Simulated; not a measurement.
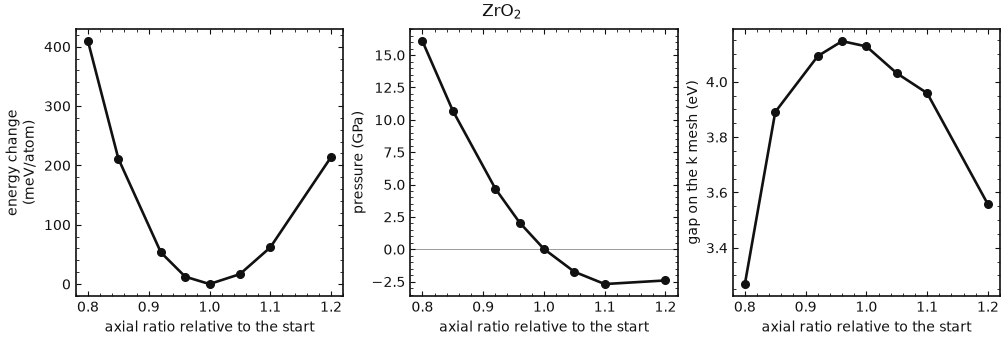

Plotted: energy change, pressure and gap on the k mesh against relative axial ratio for ZrO₂, space group P4_2/mnm (No. 136).

The given structure:
```xyz
6
Lattice="4.8677 0.0000 0.0000 0.0000 4.8677 0.0000 0.0000 0.0000 3.2570" Properties=species:S:1:pos:R:3 pbc="T T T"
Zr    0.0000    0.0000    0.0000
Zr    2.4338    2.4338    1.6285
O     3.3793    1.4883    0.0000
O     0.9455    0.9455    1.6285
O     3.9221    3.9221    1.6285
O     1.4883    3.3793    0.0000
```

Calculation: deformation of a crystal at fixed volume, lengths along the axis scaled against those across it, fractional coordinates fixed, by plane-wave density functional theory with PAW datasets, free energies less that of the undisturbed cell, pressure positive in compression; scalar-relativistic. Level: r2SCAN, no spin polarisation.

```json
{"setting": "wave cutoff", "value": "500 eV"}
{"setting": "k mesh", "value": "6×6×8"}
{"setting": "occupations", "value": "Gaussian"}
{"setting": "smearing width", "value": "0.05 eV"}
{"setting": "k shift", "value": "(0, 0, 0) (mesh steps)"}
{"setting": "start", "value": "relaxed"}
{"setting": "path", "value": "tetragonal"}
{"setting": "axis direction", "value": "(0, 0, 1) (Cartesian unit vector)"}
```

Q: At which relative axial ratio is the energy change least?

A: The lowest computed point is at relative axial ratio 1.00 (0 meV/atom), in a single well.

Q: How does the pressure vary with relative axial ratio?

A: It goes from 16.1 GPa at relative axial ratio 0.80 to −2.4 GPa at 1.20, not monotonically, with a low of −2.7 GPa at 1.10, and changes sign near 1.00.

Q: Does the gap close anywhere in the range?

A: It stays open and runs from 3.269 eV at relative axial ratio 0.80 to 3.557 eV at 1.20, with its largest value, 4.147 eV, at 0.96.

Note: the atomic fractions, and in a volume scan the shape, are frozen while scaling, which makes layered, chain and framework solids too stiff.

Timing: 8 of the runs behind this (r2SCAN single point; inputs of 6 atoms) took 19 to 34 s of wall time each (median 23 s), on one thread of Intel Xeon at 2.5 GHz (Skylake/Cascade Lake). Launch command: `dft run input.yaml --threads 1 --pin off --max-ram 2560MiB --backend cpu --events-out ev --progress --plain --runs-dir out`. The hosts were shared, so the times are rough. The program was a development build.
